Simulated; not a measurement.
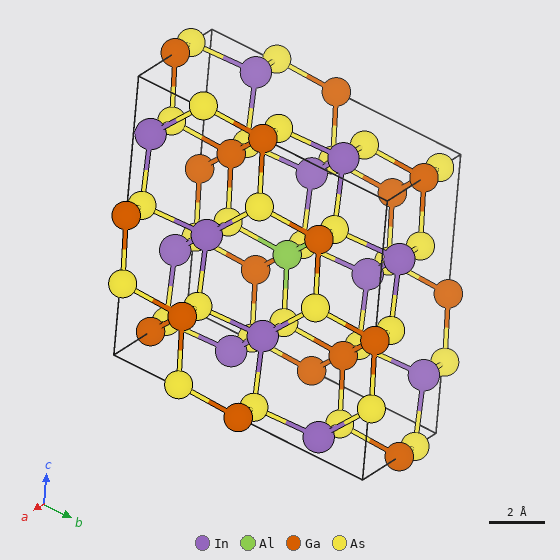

Structure drawing (ball-and-stick), viewed slightly off an axis. Lines trace the edges of the supercell. The host is InGaAs$_{2}$, in a cell of 32 sites, and the cell is neutral.

> Identify the point defect.

Aluminium on a gallium site (a substitutional impurity). It is bonded to four As in a tetrahedral arrangement at about 2.5 Å.

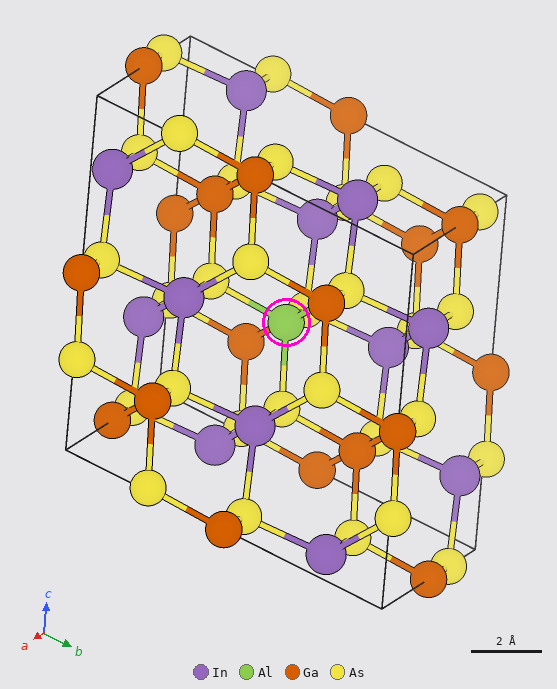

The same cell with a ring at the defect's site.

The atoms were relaxed in the host's cell with the program, DFT PBE, scalar-relativistic, plane waves, PAW.

The PBE relaxation behind this (32 atoms in its input) needed 2.9 min (wall time) on 4 threads of Arm Neoverse V2, with a peak memory of 4.4 GiB. The machine was shared, so the time is rough. The program was a development build.
